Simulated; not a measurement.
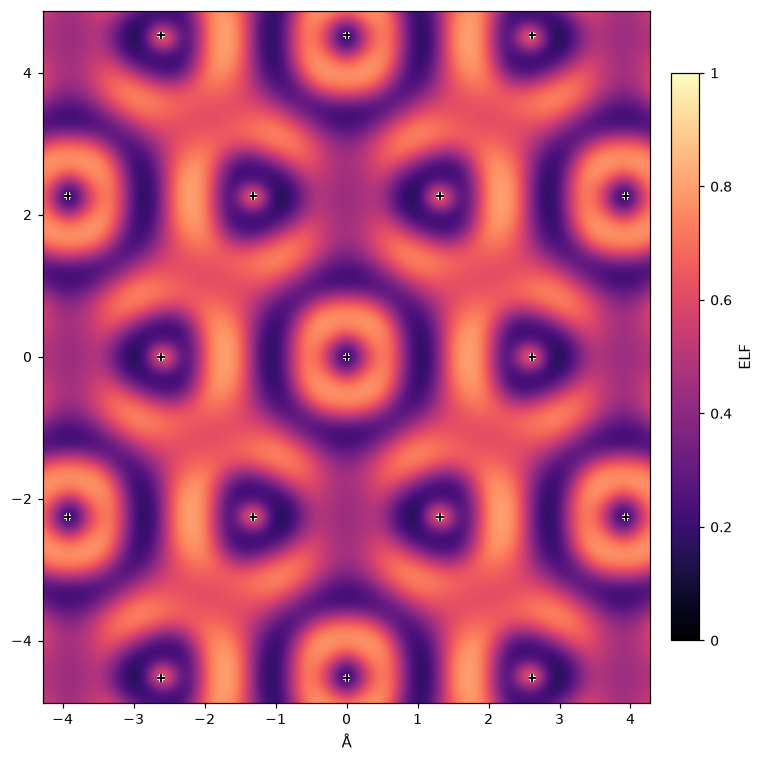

The electron localisation function on a plane through atoms (crosses mark nuclei in the plane).

Level of theory: Kohn-Sham DFT of a periodic cell, HSE06 form with a typed share of exact exchange, built-in PAW.

Candidates:
A. Si$_{2}$Mo, a = 3.20 Å, b = 3.20 Å, c = 7.86 Å, α = 90.00°, β = 90.00°, γ = 90.00°. Space group I4/mmm; not relaxed (largest force 0.6 eV/Å); computed pressure about −7 GPa in this cell.
B. AlN, a = 3.31 Å, b = 3.31 Å, c = 4.19 Å, α = 90.00°, β = 90.00°, γ = 120.00°. Space group P6₃/mmc; a cell that goes back to a database of computed crystals (as listed there, or changed since), not necessarily the ambient phase; computed pressure about −3 GPa in this cell.
C. TlI, a = 4.20 Å, b = 4.20 Å, c = 4.20 Å, α = 90.00°, β = 90.00°, γ = 90.00°. Space group Pm-3m.

Question: Which system is this?

Answer: Candidate A: Si$_{2}$Mo on the (11̄0) plane of the conventional cell, which holds Mo and Si. Si–Mo (2.62 Å): the ELF peaks at about 0.70 in the valence shell of Si, 0.9 Å from its nucleus, and is about 0.45 at the midpoint.

Time and hardware: 3 timed runs behind this (inputs of 2 to 4 atoms) took 15 to 54 s of wall time each, on 2 threads of Intel Xeon at 2.7 GHz. Launch command: `dft run input.yaml --threads 2 --pin off --max-ram 5632MiB --backend cpu --events-out ev --progress --plain --runs-dir out`. The hosts were shared with other jobs. The program was a development build.
